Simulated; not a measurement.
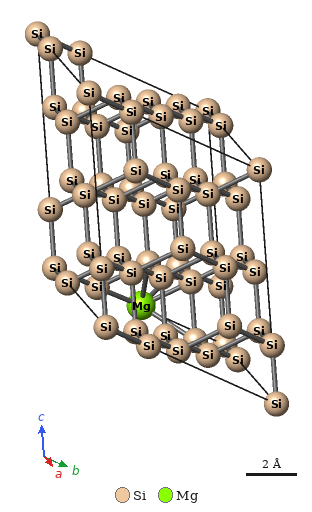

A defect cell of composition MgSi32 (cell charge +2), before the relaxation. The picture is a ball-and-stick view of the cell of the calculation, seen slightly off an axis.

Case: Mg interstitial, charge +2, atoms relaxed.

Computed with DFT PBE, scalar-relativistic, plane waves, PAW.

Input
```yaml
crystal:
  lattice:
    - [-5.4700936587, 5.4700936587, -5.4700936587]
    - [5.4700936587, 5.4700936587, 5.4700936587]
    - [5.4700936587, -5.4700936587, -5.4700936587]
  atoms:
    - { symbol: Si, position: [0.25, 0.25, 0.75] }
    - { symbol: Si, position: [0.0, 0.5, 0.75] }
    - { symbol: Si, position: [0.5, 0.25, 0.5] }
    - { symbol: Si, position: [0.75, 0.75, 0.75] }
    - { symbol: Si, position: [0.25, 0.5, 0.5] }
    - { symbol: Si, position: [0.5, 0.0, 0.75] }
    - { symbol: Si, position: [0.0, 0.75, 0.5] }
    - { symbol: Si, position: [0.75, 0.25, 0.25] }
    - { symbol: Si, position: [0.5, 0.5, 0.25] }
    - { symbol: Si, position: [0.75, 0.0, 0.5] }
    - { symbol: Si, position: [0.0, 0.25, 0.0] }
    - { symbol: Si, position: [0.25, 0.75, 0.25] }
    - { symbol: Si, position: [0.0, 0.0, 0.25] }
    - { symbol: Si, position: [0.75, 0.5, 0.0] }
    - { symbol: Si, position: [0.5, 0.75, 0.0] }
    - { symbol: Si, position: [0.25, 0.0, 0.0] }
    - { symbol: Si, position: [0.25, 0.25, 0.5] }
    - { symbol: Si, position: [0.0, 0.5, 0.5] }
    - { symbol: Si, position: [0.5, 0.25, 0.25] }
    - { symbol: Si, position: [0.75, 0.75, 0.5] }
    - { symbol: Si, position: [0.25, 0.5, 0.25] }
    - { symbol: Si, position: [0.5, 0.0, 0.5] }
    - { symbol: Si, position: [0.0, 0.75, 0.25] }
    - { symbol: Si, position: [0.75, 0.25, 0.0] }
    - { symbol: Si, position: [0.5, 0.5, 0.0] }
    - { symbol: Si, position: [0.75, 0.0, 0.25] }
    - { symbol: Si, position: [0.0, 0.25, 0.75] }
    - { symbol: Si, position: [0.25, 0.75, 0.0] }
    - { symbol: Si, position: [0.0, 0.0, 0.0] }
    - { symbol: Si, position: [0.75, 0.5, 0.75] }
    - { symbol: Si, position: [0.5, 0.75, 0.75] }
    - { symbol: Si, position: [0.25, 0.0, 0.75] }
    - { symbol: Mg, position: [0.0168661916, 0.503900023, 0.0100337385] }
total_charge: 2
basis:
  ecutwfc: 420
  xc_grid: 2
kpoints:
  mp_grid: { grid: [2, 2, 2], shift: [0.5, 0.5, 0.5] }
hamiltonian:
  xc: pbe
scf:
  occupations: { method: gaussian, width: 0.02 }
output:
  forces: true
  stress: false
  eigenvalues: true
  write_density: true
  write_potential: true
  elf: true
  volumetric_format: npy
relax:
  adjacent_minimum: "off"
  f_tol: 0.02
  max_steps: 60
```

Run as
```bash
dft run input.yaml --threads 4 --pin off --max-ram 8192MiB --backend cpu --events-out ev --progress --plain --runs-dir out
```

Q: What does the optimiser find from here?

A: The largest moves, 0.15 Å, are those of Si11 and Si12. Si12 goes along [1 1 1]. By element the largest moves are Si 0.15 Å, Mg 0.13 Å. The cell stays as it was. Near-neighbour distances that change, for instance: Si12–Mg33 2.274 → 2.512 Å, Si11–Mg33 2.324 → 2.512 Å, Si21–Mg33 2.610 → 2.778 Å, Si2–Mg33 2.402 → 2.512 Å. Bond angles that change, for instance: Si30–Si2–Mg33 73.7° → 68.2°, Si11–Si21–Si12 109.5° → 114.2°, Si23–Si12–Mg33 72.8° → 68.2°. After 3 accepted moves (4 points after the start) the energy has fallen by 0.831 eV per cell of the calculation. The largest force component goes from 1.9 to 0.0025 eV/Å. 1 step only repeated the SCF at the same geometry. Cost: 60 s on 4 threads of Arm Neoverse V1, with other jobs on the host, peak memory 1.5 GiB.

After the run, drawn alike:

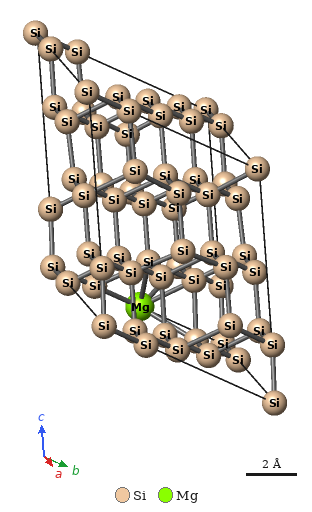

Limits of the set-up: the cell is charged, on a uniform background, and energies carry no finite-size correction.
